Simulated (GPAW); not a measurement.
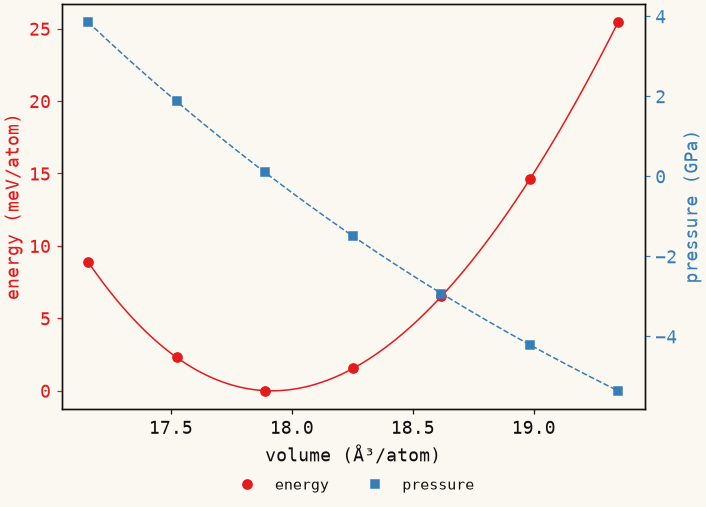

The figure shows the energy and pressure against volume for Ge, space group Cmcm (No. 63).

Cell as given: a = 2.991 Å, b = 2.991 Å, c = 4.728 Å, α = 90.00°, β = 90.00°, γ = 120.33°; 2 atoms.

Computed with GPAW 26.7.0: PAW DFT in plane waves, on a grid or in atomic orbitals, no spin polarisation; energies at scaled volumes of the given cell, shape and fractions fixed, counted from the fit's minimum, third-order Birch-Murnaghan fit. Level: LDA.

```
         setting                                 value
          k mesh                               10×10×6
     occupations                           Fermi–Dirac
  smearing width                               0.05 eV
      potentials  GPAW PAW data sets (gpaw data 1.2.1)
     wave cutoff                                600 eV
program settings                              basis pw
```

Tabulate the plotted points.

| volume (Å³/atom) | energy (meV/atom) | pressure (GPa) |
| --- | --- | --- |
| 17.16 | 8.88 | 3.85 |
| 17.52 | 2.31 | 1.87 |
| 17.89 | 0.01 | 0.10 |
| 18.25 | 1.55 | −1.50 |
| 18.62 | 6.53 | −2.93 |
| 18.98 | 14.59 | −4.21 |
| 19.35 | 25.43 | −5.36 |

Caveats: the atomic fractions, and in a volume scan the shape, are frozen while scaling, which makes layered, chain and framework solids too stiff.

Timing: the LDA equation of state behind this (2 atoms in its input) took 2.1 min of wall time on one thread of Intel Xeon 6975P-C (Granite Rapids). The host was shared with other jobs, which can slow a run.
